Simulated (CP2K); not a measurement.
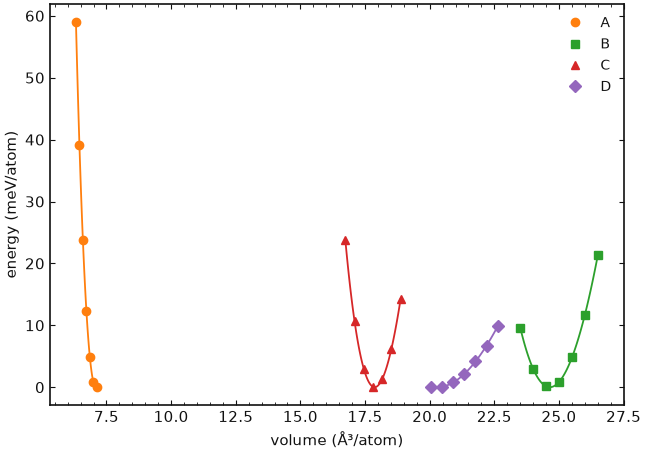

The figure shows the energy against volume, with one curve for each element, for Ag, Li, N and Sc (all in space group P6_3/mmc (No. 194)). The labels are replaced by letters.

How it was computed, with CP2K 2026.2: DFT in Gaussian orbitals with a plane-wave density, no spin polarisation; energies at scaled volumes of the given cell, shape and fractions fixed, counted from the fit's minimum, third-order Birch-Murnaghan fit. Level: PBE.

occupations Fermi–Dirac; smearing width 0.05 eV; potentials GTH PBE with UZH TZVP basis; density cutoff 6123 eV.

Which letter stands for which compound?

A: N; B: Sc; C: Ag; D: Li.

Keep in mind: the atomic fractions, and in a volume scan the shape, are frozen while scaling, which makes layered, chain and framework solids too stiff.

Run times: 4 timed runs behind this (PBE equation of state; inputs of 2 atoms) needed 1.7 to 22 min of wall time each, on one thread of various Arm Neoverse processors. The hosts were shared with other jobs.
